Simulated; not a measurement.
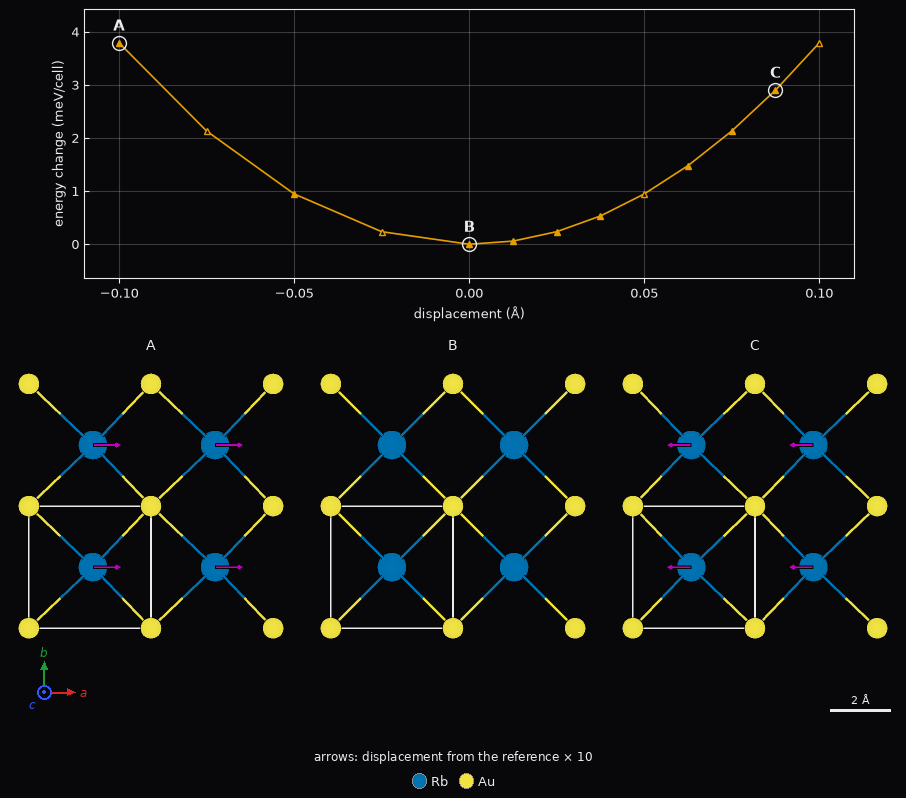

Crystalline RbAu (Pm-3m): the whole Rb sublattice is shifted rigidly, towards the nearest copy of atom 1 (Rb) at 4.098 Å, all else fixed. The lettered frames are marked on the plot. Hollow markers are points alike by symmetry, not computed again. The picture is a ball-and-stick view of the cell of the calculation, repeated 2 × 2 × 1 with one cell outlined, seen along the c axis. Purple arrows: displacements from the reference.

Computed with DFT LDA, scalar-relativistic, plane waves, PAW. Set-up: plane-wave cutoff 420 eV; k-point mesh 8 × 8 × 8; occupations gaussian; smearing width 0.03 eV; no spin polarisation. Energies (free energies at the smearing named) are counted from the cell as listed in its source, which wasn't relaxed.

What does the scan show?

Answer. The lowest computed point lies at the displacement 0.00 Å (0.00 meV/cell). A fit over the points gives a curvature at zero of about 0.76 eV/Å² per cell. The well is symmetric. At the highest point the shortest interatomic distance is 3.49 Å, against 3.55 Å in the reference. The distortion takes the space group from Pm-3m to P4mm.

The computed points:

```
displacement (Å)  energy change (meV/cell)
         −0.1000                      3.79
         −0.0750                      2.13
         −0.0500                      0.95
         −0.0250                      0.24
          0.0000                      0.00
          0.0125                      0.06
          0.0250                      0.24
          0.0375                      0.53
          0.0500                      0.95
          0.0625                      1.48
          0.0750                      2.13
          0.0875                      2.90
          0.1000                      3.79
```

Points that are alike by symmetry were computed once.

Time and hardware: 9 of the runs behind this (LDA single point; inputs of 2 atoms) took 3.2 to 13 s of wall time each (median 8.5 s), on one thread of Arm Neoverse V1. Launch command: `dft run input.yaml --threads 1 --pin off --max-ram 2560MiB --backend cpu --events-out ev --progress --plain --runs-dir out`. The hosts were shared, so the times are rough. The program was a development build.
